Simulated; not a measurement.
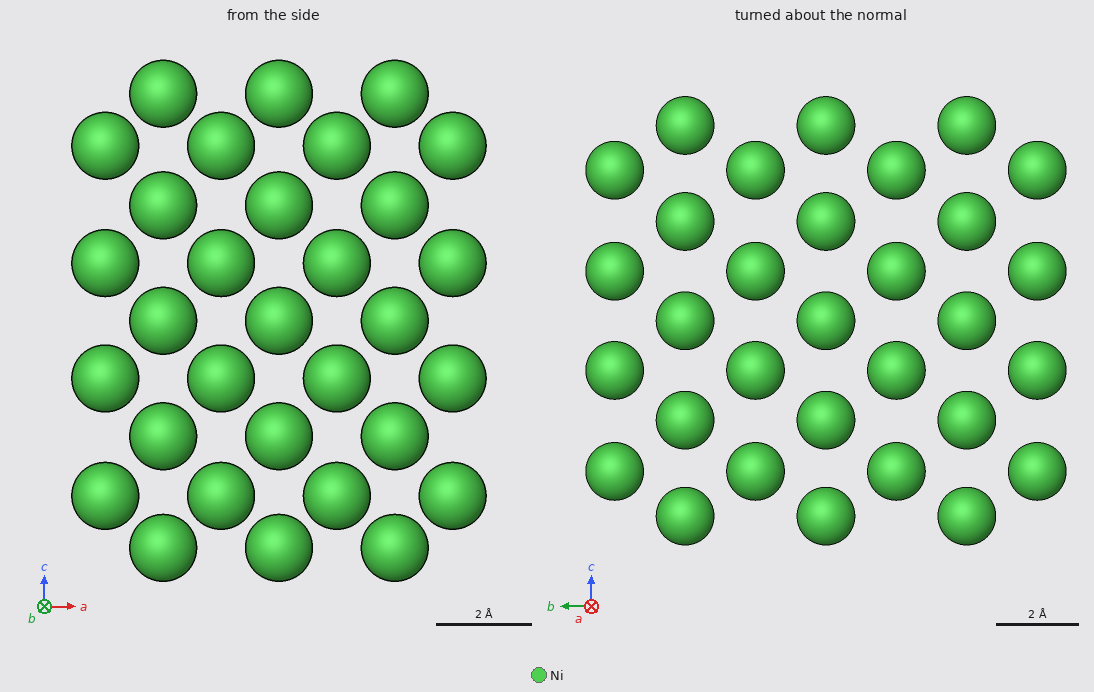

A spheres-only picture of a periodic slab, seen from the side and turned about the normal. The surface normal points up in side views; the vacuum is left out. 3×3 cells are drawn in the plane, with atoms at the edges repeated.

The cell holds 9 Ni. The slab was cut from bulk Ni (Fm-3m).

> Give the thickness from the bottom atom to the top atom.

About 10 Å from the lowest to the highest atom.

> Count the planes and say what each contains, starting at the top.

Nine planes: Ni / Ni / Ni / Ni / Ni / Ni / Ni / Ni / Ni.

> Which crystal face is exposed?

(1 1 0).

Level of theory and settings: unnamed code, DFT PBEsol, scalar-relativistic, plane waves, PAW, wavefunction cutoff 420 eV, Brillouin-zone sampling on a 14×10×1 mesh, Gaussian smearing of 0.1 eV, collinear spins.

> Give the work function of each face.

4.65 eV on both faces.

The structure comes from a structure based on an entry of the Crystallography Open Database, from which, or from its relaxed cell, a slab was cut. The atoms were relaxed in a fixed cell with DFT PBEsol, scalar-relativistic, plane waves, PAW.

The PBEsol relaxation behind this (9 atoms in its input) took 17 min of wall time on 2 threads of Arm Neoverse V2, with a peak memory of 1.5 GiB. The command was `dft run input.yaml --threads 2 --pin off --max-ram 5120MiB --backend cpu --events-out ev --progress --plain --runs-dir out`. The host was shared, and the program was a development build.
